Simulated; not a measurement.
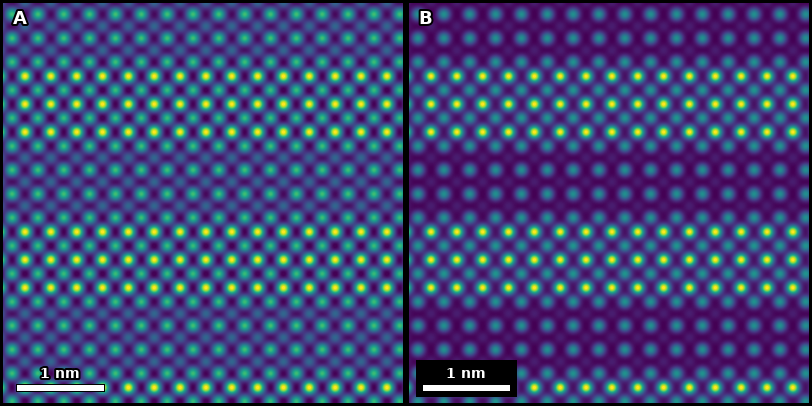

Two simulated images of the same area of AlInAs2 (P-4m2, No. 115) along [110], with a probe of 1.23 Å. One is incoherent Z contrast (Z^1.7 per atom), the other the projected potential of neutral atoms blurred by the probe (iDPC-like, thin sample). Brightness is counted from the darkest point of the image. Atomic positions: the geometry relaxed with the program, DFT PBE, scalar-relativistic, plane waves, PAW.

**Which panel is which, and how can one tell?**

B is the Z-contrast image and A the potential image. The columns of 1 Al per repeat reach about 8 % of the brightest peak (1 In) in B but about 33 % in A, mainly since the potential grows much more slowly with atomic number.

Time and hardware: a run of the PBE cell relaxation behind this (12 atoms in its input) took 2.1 min on 2 threads of Intel Xeon 6975P-C (Granite Rapids), with a peak memory of 1 GiB. The host was shared, and the program was a development build.
